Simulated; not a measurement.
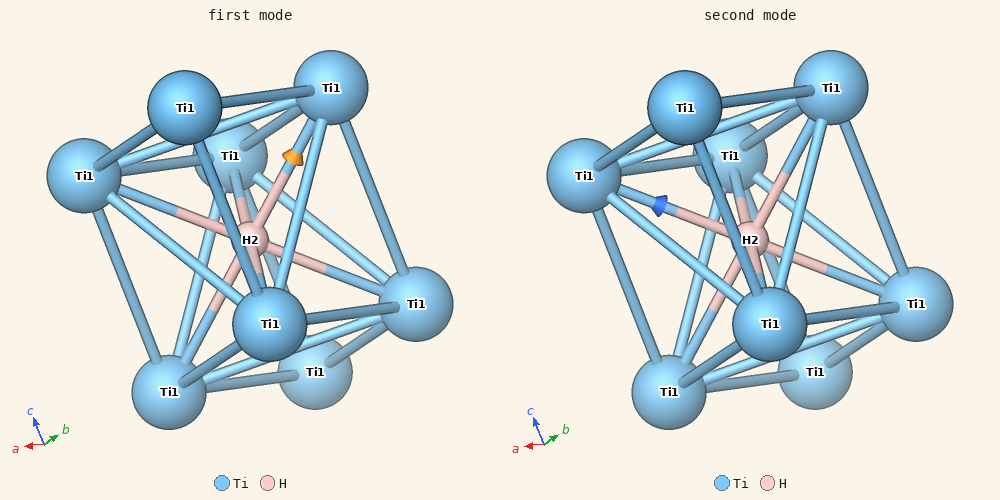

The system is TiH (Fm-3m, No. 225; 2 atoms in the cell); the picture shows the reference structure; its two panels give the patterns of the first and the second mode as arrows. 
- The energy is mapped over two normal modes frozen in (zone-centre modes of the 2-atom cell of this scan).
- The first coordinate is: amplitude of mode 4 (959 cm⁻¹), largest displacement; the second: amplitude of mode 5 (959 cm⁻¹), largest displacement.
- Nothing is relaxed (the cell and all other modes fixed).
- Grid: 11 × 11 points; 21 points were computed and 100 follow by symmetry.
- Points are written as (first, second).
- Energies are in meV per cell, from the lowest grid point.
- Level of theory: DFT LDA, scalar-relativistic, plane waves, PAW. Settings: cutoff 520 eV, k-mesh 18×18×18, gaussian smearing 0.15 eV, no spin polarisation.

Its coordinates:

```
CELL_PARAMETERS angstrom
0.00000 2.05162 2.05162
2.05162 0.00000 2.05162
2.05162 2.05162 0.00000
ATOMIC_POSITIONS crystal
Ti 0.00000 0.00000 0.00000
H 0.50000 0.50000 0.50000
```

The input of one point:

```yaml
crystal:
  lattice:
    - [0.0, 2.0516219871, 2.0516219871]
    - [2.0516219871, 0.0, 2.0516219871]
    - [2.0516219871, 2.0516219871, 0.0]
  atoms:
    - { symbol: Ti, position: [0.0, 0.0, 0.0] }
    - { symbol: H, position: [0.5, 0.5, 0.5] }
basis:
  ecutwfc: 520.0
kpoints:
  mp_grid: { grid: [18, 18, 18] }
hamiltonian:
  xc: lda
scf:
  occupations: { method: gaussian, width: 0.15 }
output:
  forces: true
  stress: true
  eigenvalues: true
  write_density: true
  write_potential: true
  elf: true
  volumetric_format: npy
```

Range: amplitude of mode 4 (959 cm⁻¹), largest displacement from −0.186 to 0.186 Å; amplitude of mode 5 (959 cm⁻¹), largest displacement from −0.186 to 0.186 Å.

Predict the map.

The lowest grid point is at (0.000 Å, 0.000 Å). No other kind of well shows on this grid. The highest grid point, (−0.186 Å, −0.186 Å), lies 120 meV above the lowest.

| second ↓, first → | −0.186 | −0.149 | −0.112 | −0.074 | −0.037 | 0.000 | 0.037 | 0.074 | 0.112 | 0.149 | 0.186 |
| --- | --- | --- | --- | --- | --- | --- | --- | --- | --- | --- | --- |
| 0.186 | 120 | 99 | 84 | 74 | 68 | 66 | 68 | 74 | 84 | 99 | 120 |
| 0.149 | 99 | 77 | 61 | 49 | 43 | 41 | 43 | 49 | 61 | 77 | 99 |
| 0.112 | 84 | 61 | 43 | 31 | 25 | 22 | 25 | 31 | 43 | 61 | 84 |
| 0.074 | 74 | 49 | 31 | 19 | 12 | 10 | 12 | 19 | 31 | 49 | 74 |
| 0.037 | 68 | 43 | 25 | 12 | 5 | 2 | 5 | 12 | 25 | 43 | 68 |
| 0.000 | 66 | 41 | 22 | 10 | 2 | 0 | 2 | 10 | 22 | 41 | 66 |
| −0.037 | 68 | 43 | 25 | 12 | 5 | 2 | 5 | 12 | 25 | 43 | 68 |
| −0.074 | 74 | 49 | 31 | 19 | 12 | 10 | 12 | 19 | 31 | 49 | 74 |
| −0.112 | 84 | 61 | 43 | 31 | 25 | 22 | 25 | 31 | 43 | 61 | 84 |
| −0.149 | 99 | 77 | 61 | 49 | 43 | 41 | 43 | 49 | 61 | 77 | 99 |
| −0.186 | 120 | 99 | 84 | 74 | 68 | 66 | 68 | 74 | 84 | 99 | 120 |

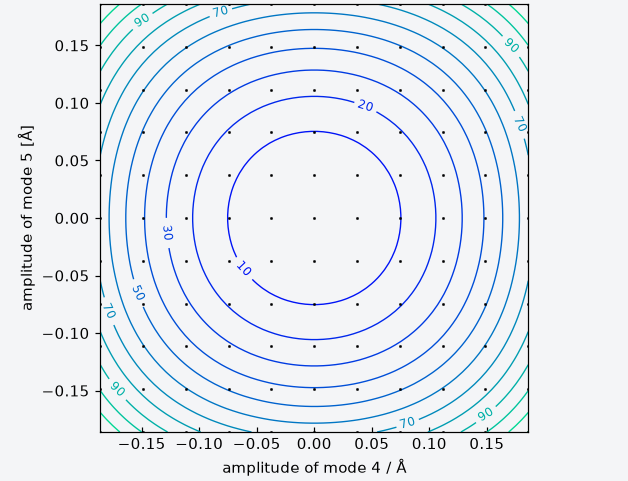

The picture shows contour lines labelled in meV, dots at the grid points. Between grid points the surface is interpolated.

Time for the 21 points that were run: 3.6 min on 1 thread of AMD EPYC 9R45 96-Core Processor (Zen 5), with other jobs on the host.
